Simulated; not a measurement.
YTlS₂ (space group R-3m, No. 166). Coordinates: the input geometry of an electronic-structure calculation (not necessarily at equilibrium).

```
Y Tl S
1.0
     4.01983    0.00000    0.00000
    -2.00991    3.48127    0.00000
     0.00000    0.00000   22.46466
Y Tl S
3 3 6
Cartesian
  0.0000 0.0000 0.0000
  2.0099 1.1604 7.4882
  0.0000 2.3208 14.9764
  2.0099 1.1604 18.7205
  0.0000 2.3208 3.7441
  0.0000 0.0000 11.2323
  0.0000 0.0000 16.4636
  0.0000 2.3208 20.9775
  2.0099 1.1604 1.4871
  0.0000 0.0000 6.0011
  0.0000 2.3208 8.9753
  2.0099 1.1604 13.4893
```

Bonds are taken as S–Tl below 3.6 Å and S–Y below 3.1 Å. Simplification: prune 0- and 1-connected atoms, fold 2-connected ones into links.

What net does this leave?

The result is a uninodal 6-connected, three-periodic net: Y, Tl and S are 6-connected nodes. It is the pcu net, known from NaCl, ReO3 and the B-X framework of perovskite. It is a single net, without interpenetration.

```
       node  links  point symbol       coordination sequence
Y, Tl and S      6        4¹²·6³  6 18 38 66 102 146 198 258
```

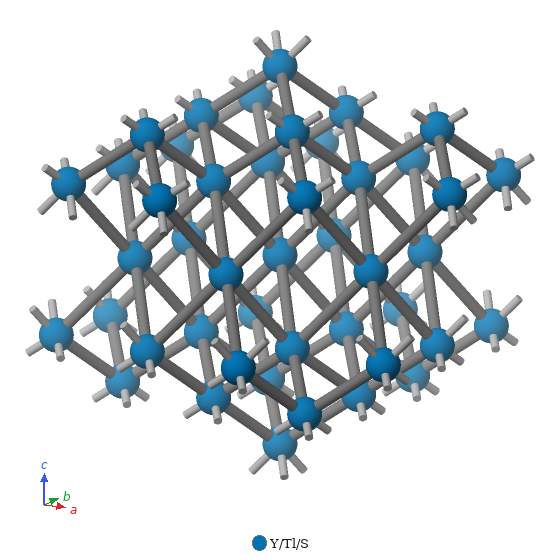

Nodes are coloured by topological kind. Short stubs are edges that leave the cut-out.

The PBEsol single point behind this (4 atoms in its input) took 7.8 s (wall time) on one thread (processor not recorded). The program was a development build.
